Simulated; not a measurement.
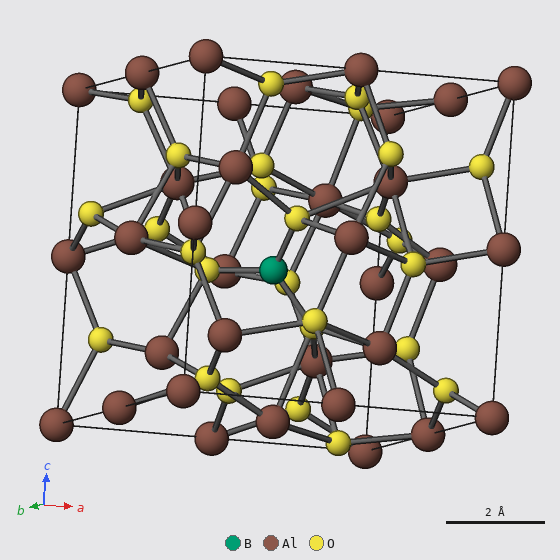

View from a general direction, drawn as a ball-and-stick model. Thin lines show the supercell, with boundary atoms drawn in all their periodic places. The host is Al$_{2}$O$_{3}$, in a cell of 40 sites, and the cell is neutral.

### Where does the cell differ from the host, and how?

Boron on an aluminium site (a substitutional impurity). It is bonded to three O in a trigonal planar arrangement at about 1.4 Å. Some metal-metal contacts may not be counted.

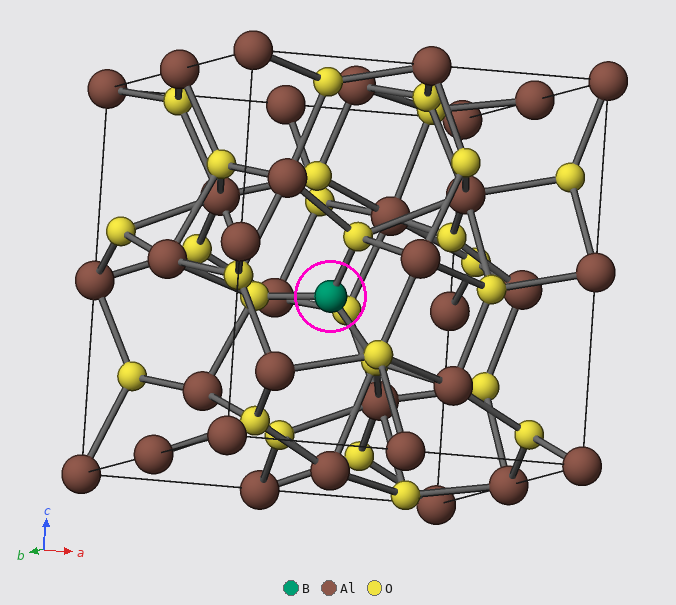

The same cell with a ring at the defect's site.

The atoms were relaxed in the host's cell with the program, DFT PBEsol, scalar-relativistic, plane waves, PAW.

Run time: the PBEsol relaxation behind this (40 atoms in its input) needed 26 s of wall time on 8 threads of Arm Neoverse V2, with a peak memory of 0.79 GiB. The machine was shared, and the program was a development build.
